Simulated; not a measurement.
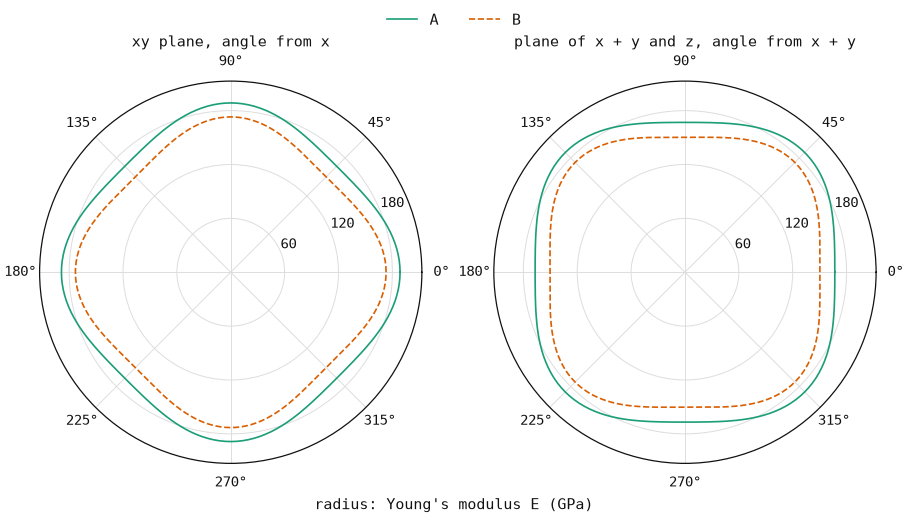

The figure compares two calculations of the directional Young's modulus. The first is for Al₂Cu, space group Fm-3m (No. 225).

The given structure:
```xyz
3
Lattice="-1.9881 1.9881 2.8116 1.9881 -1.9881 2.8116 1.9881 1.9881 -2.8116" Properties=species:S:1:pos:R:3 pbc="T T T"
Al    0.0000    1.9881    1.4058
Al    1.9881    0.0000    1.4058
Cu    0.0000    0.0000    2.8116
```

Computed with an electronic-structure code: elastic stress-strain coefficients at zero temperature from small strains of the given cell, Voigt order xx yy zz yz xz xy, Cartesian axes of the cell vectors; plane waves with PAW datasets, Γ-centred k mesh. Level: LDA, no spin polarisation.

wave cutoff 420 eV; k mesh 14×14×14; occupations Fermi–Dirac; smearing width 0.15 eV; ions relaxed; strain amplitude 0.005.

In the second, the cell is compressed by 3.7 % in volume, to 14.27 Å³/atom. The second calculation uses k mesh 16×16×16.

Which of A and B is the second calculation, and what did the change do?

Answer. A. The bulk modulus rises from 123.9 to 144.9 GPa (+17 %), the shear modulus rises from 66.3 to 71.6 GPa (+8.0 %), the least Young's modulus over all directions rises from 150.3 to 166.9 GPa (+11 %) and the largest rises from 182.2 to 197.1 GPa (+8.2 %). The shift of the bulk modulus amounts to a pressure derivative K′ = −d ln K/d ln V of 4.20.

For both, limits of the calculation: metal sensitive to the k mesh.

Cost: of two timed runs behind this (LDA elastic-constant; inputs of 3 atoms), the shorter took 2.3 min of wall time and the longer 3.2 min, on one thread of Arm Neoverse V1. Launch command: `dft run input.yaml --threads 1 --pin off --max-ram 3072MiB --backend cpu --events-out ev --progress --plain --runs-dir out`. The hosts were shared, and the program was a development build.
